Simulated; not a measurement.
A periodic structure is given below.

```cif
data_structure
_symmetry_space_group_name_H-M 'P 1'
_symmetry_Int_Tables_number 1
_cell_length_a 6.0923
_cell_length_b 6.0923
_cell_length_c 6.0923
_cell_angle_alpha 90.000
_cell_angle_beta 90.000
_cell_angle_gamma 90.000
_cell_volume 226.12
loop_
_atom_site_label
_atom_site_type_symbol
_atom_site_fract_x
_atom_site_fract_y
_atom_site_fract_z
_atom_site_occupancy
In1 In 0.00000 0.00000 0.00000 1
Sb1 Sb 0.25000 0.25000 0.25000 1
In2 In 0.00000 0.50000 0.50000 1
Sb2 Sb 0.25000 0.75000 0.75000 1
In3 In 0.50000 0.00000 0.50000 1
Sb3 Sb 0.75000 0.25000 0.75000 1
In4 In 0.50000 0.50000 0.00000 1
Sb4 Sb 0.75000 0.75000 0.25000 1
```

Summarise the structure in words.

Composition: InSb. It belongs to space group F-43m (No. 216) and has a face-centred cubic lattice. This arrangement goes by the name zinc blende (sphalerite type). Counting shared atoms by their share gives 4 In, 4 Sb, or 8 atoms. Each In atom has four Sb in a tetrahedral arrangement at 2.64 Å around it. Around each Sb lie four In in a tetrahedral arrangement at 2.64 Å. The bonds build a three-dimensional framework.

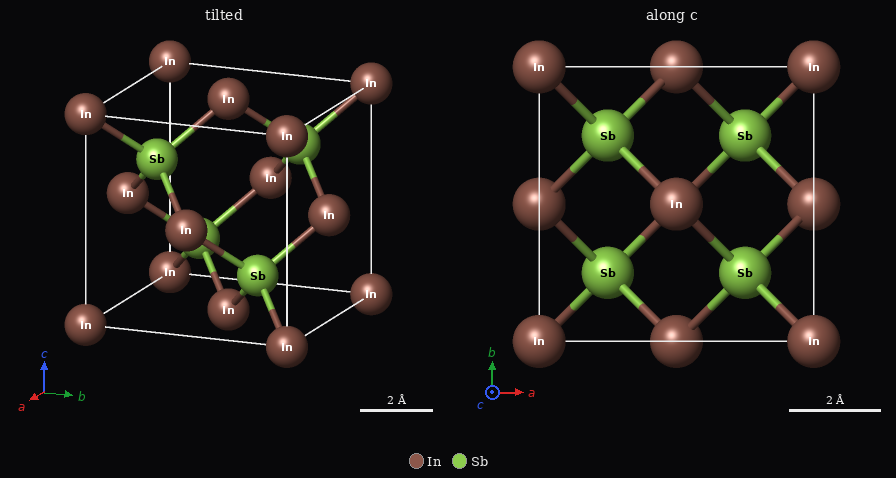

Ball-and-stick drawing of the structure, looking slightly off an axis and along the c axis. Thin lines show the conventional unit cell, with boundary atoms drawn in all their periodic places.

Provenance: a structure as deposited in the Crystallography Open Database. It was relaxed with DFT LDA, scalar-relativistic, plane waves, PAW under a constraint or pressure on the cell, so some stress remains.

At this level of theory the cell isn't at rest (compressed, at 12 GPa), so its distances can differ from those at equilibrium, the more so the softer the solid.

Cost: the LDA cell relaxation behind this (2 atoms in its input) took 52 s of wall time on one thread of Arm Neoverse V2, with a peak memory of 0.4 GiB. Command: `dft run input.yaml --threads 1 --pin off --max-ram 3072MiB --backend cpu --events-out ev --progress --plain --runs-dir out`. The host was shared with other jobs. The program was a development build.
